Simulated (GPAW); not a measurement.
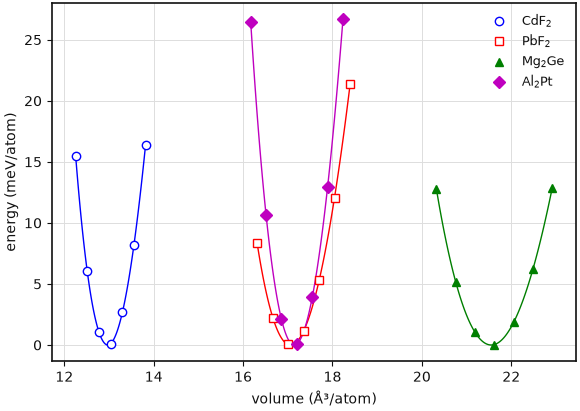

The figure shows the energy against volume, with one curve for each compound, for Al₂Pt, CdF₂, Mg₂Ge and PbF₂ (all in space group Fm-3m (No. 225)).

Computed with GPAW 26.7.0: PAW DFT in plane waves, on a grid or in atomic orbitals, no spin polarisation; energies at scaled volumes of the given cell, shape and fractions fixed, counted from the fit's minimum, third-order Birch-Murnaghan fit. Level: PBEsol.

```
       setting                                                value
   occupations                                          Fermi–Dirac
smearing width                                              0.05 eV
    potentials  PAW data sets made by gpaw setup for the functional
```

Settings that differ: CdF2: wave cutoff 800 eV, k mesh 9×9×9; PbF2: wave cutoff 800 eV, k mesh 8×8×8; Mg2Ge: wave cutoff 800 eV, k mesh 7×7×7; Al2Pt: wave cutoff 600 eV, k mesh 8×8×8.

Order the curves by fitted equilibrium volume, smallest first.

Answer. CdF₂ 12.972, PbF₂ 17.060, Al₂Pt 17.144, Mg₂Ge 21.552 Å³/atom.

Order the curves by fitted bulk modulus, smallest first.

Answer. Mg₂Ge 53.0, PbF₂ 75.4, CdF₂ 109.7, Al₂Pt 137.8 GPa.

Keep in mind: spin-orbit coupling left out, heavy elements (PbF2, Al2Pt).

Time and hardware: 4 timed runs behind this (PBEsol equation of state; inputs of 3 atoms) needed 2.6 to 3.6 min of wall time each, on one thread of Arm Neoverse V2 or Intel Xeon Platinum 8488C (Sapphire Rapids). The hosts were shared, so the times are rough.
